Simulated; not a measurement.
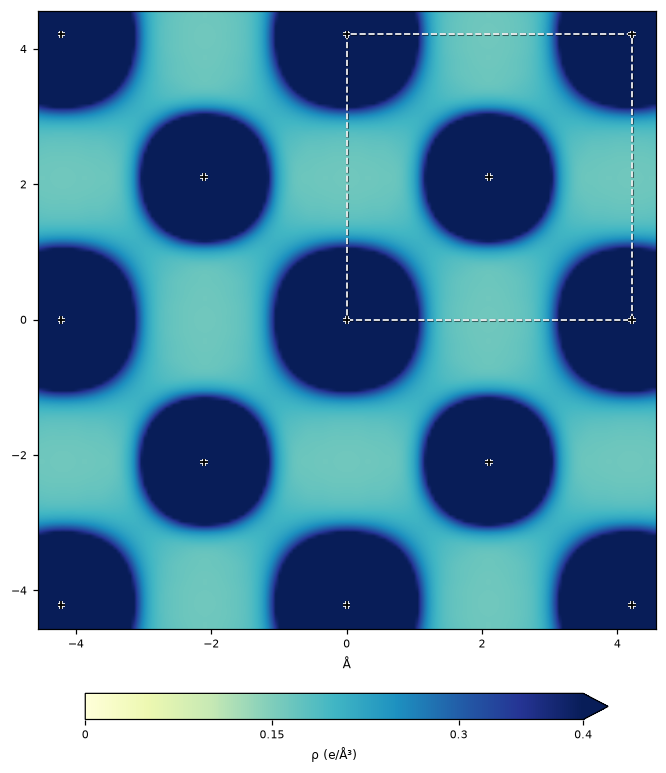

The valence charge density (pseudo) on a plane through atoms (crosses mark nuclei in the plane).

Method: Kohn-Sham DFT of a periodic cell, r2SCAN, built-in PAW.

Candidates:
A. InGaAs2, a = 4.31 Å, b = 4.31 Å, c = 6.08 Å, α = 90.00°, β = 90.00°, γ = 90.00°. Space group P-4m2; a structure from a database of computed crystals, not necessarily the ambient phase; computed pressure about −5 GPa in this cell.
B. Ti3Nb, a = 4.21 Å, b = 4.21 Å, c = 4.21 Å, α = 90.00°, β = 90.00°, γ = 90.00°. Space group Pm-3m; a structure from a database of computed crystals, not necessarily the ambient phase; computed pressure about −7 GPa in this cell.

Which system is this?

Candidate B: Ti3Nb on the (010) plane of the conventional cell, which holds Nb and Ti. Ti–Nb (2.98 Å): ρ is about 0.21 e/Å³ halfway.

Timing: of two timed runs behind this (r2SCAN single point; inputs of 4 atoms), the shorter took 4.4 s of wall time and the longer 18 s, on 2 threads of Arm Neoverse V1 or Intel Xeon Platinum 8375C (Ice Lake). The hosts were shared with other jobs. The program was a development build.
